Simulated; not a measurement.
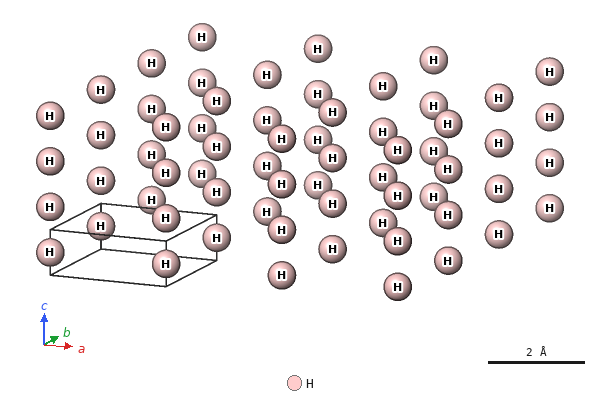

Reference structure: a symmetric starting cell of H. The picture is a ball-and-stick view of the cell of the calculation, repeated 3 × 3 × 4 with one cell outlined, seen slightly off an axis.

The calculation used DFT PBE, scalar-relativistic, plane waves, PAW. Set-up: plane-wave cutoff 420 eV; k-point mesh 14 × 14 × 34; occupations gaussian; smearing width 0.05 eV; no spin polarisation.

Now this is done to it. The cell is strained by −1.9 % along c and −3.4 % across it (volume −8.4 %), the atoms keeping their fractional coordinates. No relaxation follows. The starting cell wasn't computed here and needn't be at equilibrium, so the pressure needn't be due to the change alone.

Input
```yaml
crystal:
  lattice:
    - [2.559974964, 0.0, 0.0]
    - [0.0, 2.559974964, 0.0]
    - [0.0, 0.0, 0.9620204334]
  atoms:
    - { symbol: H, position: [0.0, 0.0, 0.5] }
basis:
  ecutwfc: 420
kpoints:
  mp_grid: { grid: [14, 14, 34] }
hamiltonian:
  xc: pbe
scf:
  occupations: { method: gaussian, width: 0.05 }
output:
  forces: true
  stress: true
  eigenvalues: true
```

What does the calculation give for the changed structure?

Answer. The space group stays P4/mmm (No. 123). The pressure is 4.6 GPa (not all of it need come from the change, since the unchanged cell can be under pressure at this level too). The principal stresses (compression positive) are 8.7 GPa along c and 2.5 GPa across it. All forces vanish by symmetry.

Drawn alike, the variant:

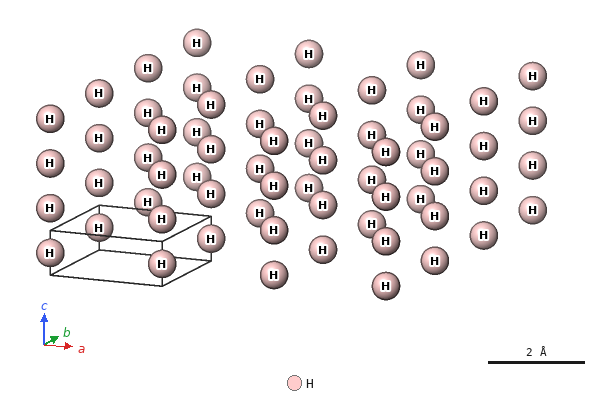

Timing: the PBE single point behind this took 2.5 s of wall time on one thread (processor not recorded). The program was a development build.
